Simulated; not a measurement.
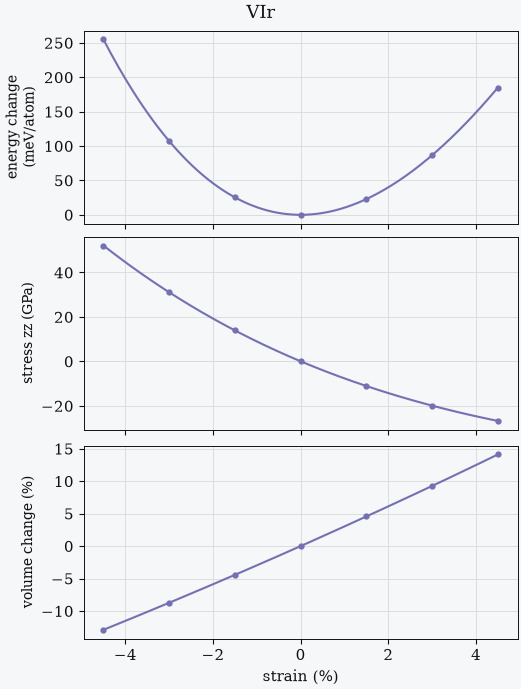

Figure. Energy change, stress zz and volume change against strain for VIr, space group P4/mmm (No. 123).

The energy rises on both sides of the starting structure, which is therefore the lowest of these points. The energy change is 255 meV/atom at strain −4.5 % and 185 meV/atom at 4.5 %; the lowest computed point is at strain 0.0 % (0 meV/atom). The stress zz falls from 52.11 GPa at strain −4.5 % to −26.78 GPa at 4.5 %, and changes sign near 0.0 %. The volume change rises from −12.90 % at strain −4.5 % to 14.12 % at 4.5 %. The solid is metallic at every point.

How it was computed, with an electronic-structure code: energy, stress and cell of a relaxed crystal along a series of strains, atoms and what the cell freedom names relaxed within the symmetry; stress is positive in compression; plane waves with PAW datasets, Γ-centred k mesh; energies extrapolated to zero smearing. Level: PBE, no spin polarisation.

- wave cutoff: 420 eV
- k mesh: 16×16×12
- occupations: Gaussian
- smearing width: 0.1 eV
- strain kind: isotropic
- cell freedom: cell held, all vectors scaled

Starting cell:
```xyz
2
Lattice="2.7522 0.0000 0.0000 0.0000 2.7522 0.0000 0.0000 0.0000 3.6674" Properties=species:S:1:pos:R:3 pbc="T T T"
V     1.3761    1.3761    1.8337
Ir    0.0000    0.0000    0.0000
```

Cost: 7 timed runs behind this (PBE single point; inputs of 2 atoms) took 3.6 to 8.6 s of wall time each (median 4.2 s), on one thread (processor not recorded). Launch command of the longest: `dft run input.yaml --threads 1 --pin off --max-ram 1331MiB --backend cpu --events-out ev --progress --plain --runs-dir out`. The program was a development build.
